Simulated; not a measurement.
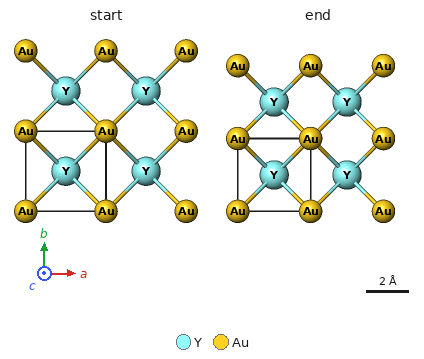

The structure of solid YAu (a generated structure, set up in Pm-3m) (coarse preliminary run) before (left) and after (right) a relaxation, at one scale.

A ball-and-stick model of the cell of the calculation, repeated 2 × 2 × 1 with one cell outlined, seen along the c axis.

Case: Hg → Au, Sr → Y on all its sites, cell and atoms relaxed.

Theory: DFT PBEsol, scalar-relativistic, plane waves, PAW.

Input
```yaml
crystal:
  lattice:
    - [3.9125380059, 0.0, 0.0]
    - [0.0, 3.9125380059, 0.0]
    - [0.0, 0.0, 3.9125380059]
  atoms:
    - { symbol: "Y", position: [0.5, 0.5, 0.5] }
    - { symbol: Au, position: [0.0, 0.0, 0.0] }
basis:
  ecutwfc: 420
kpoints:
  mp_grid: { grid: [6, 6, 6] }
hamiltonian:
  xc: pbesol
scf:
  occupations: { method: gaussian, width: 0.1 }
output:
  forces: true
  stress: true
  eigenvalues: true
relax:
  adjacent_minimum: "off"
  f_tol: 0.05
  max_steps: 60
  cell: { stress_tol: 0.5 }
```

Launched with:
```bash
dft run input.yaml --threads 1 --pin off --max-ram 1331MiB --backend cpu --events-out ev --progress --plain --runs-dir out
```

**What changed between the two?**

After 4 accepted moves (5 points after the start) the energy has fallen by 0.884 eV per cell of the calculation. All forces vanish by symmetry, so only the cell relaxes. Pressure: −14.32 GPa at the start and −0.02 GPa at the end. At 1 point the geometry stayed and the basis and grid were re-selected for the new cell (energy shift of 1.4 meV per cell of the calculation at most each time). The atoms keep their places relative to the cell (all moves are under 0.005 Å). Cell: a = b = c 3.913 → 3.553 Å (−9.2 %). Volume −25.1 %. Near-neighbour distances that change, for instance: Y1–Y1 3.913 → 3.553 Å, Y1–Au2 3.388 → 3.077 Å. The space group stays Pm-3m (No. 221). The run took about 11 core-seconds on a shared host.
